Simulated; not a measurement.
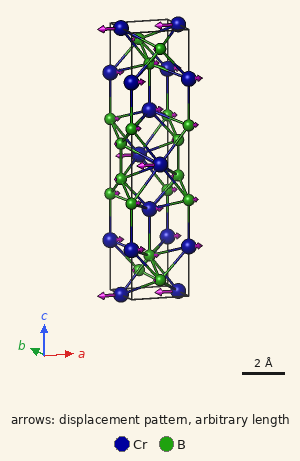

The lowest optical mode of solid Cr3B4, space group Immm (No. 71), at the zone centre. The purple arrows are the displacements of the atoms (eigenvector over the root of the mass), of arbitrary overall length and sign. Style: ball-and-stick. Shown: the conventional cell (2 times the calculation's cell), slightly off an axis. Lengths and directions refer to the drawn axes.

All numbers below come from DFT PBE, scalar-relativistic, plane waves, PAW. (plane-wave cutoff 420 eV; k-point mesh 18 × 18 × 18; occupations fermi dirac; smearing width 0.15 eV; no spin polarisation)

The frequencies depend somewhat on the k-mesh and the smearing.

### Is this crystal at a minimum with respect to the drawn distortion?

Yes: this softest mode has a real frequency, and so have all others here. That speaks for this wave vector alone: the rest of the zone isn't judged here. This is the B₃u mode at 201 cm⁻¹, the lowest optical level, infrared-active by symmetry. The Cr (2d) and B (4j) sublattices move against the Cr (4i) and B (4i) sublattices, along a; the kinetic energy is shared as Cr 97 %, B 3 %. In this calculation the crystal has no gap, so free carriers would screen its infrared response.

The PBE phonon run behind this needed 30 min on 4 threads of AMD EPYC 7R43 (Zen 3), with a peak memory of 5.7 GiB. Command: `dft run input.yaml --threads 4 --pin off --max-ram 8192MiB --backend cpu --events-out ev --progress --plain --runs-dir out`. The host was shared, so the time is rough. The program was a development build.
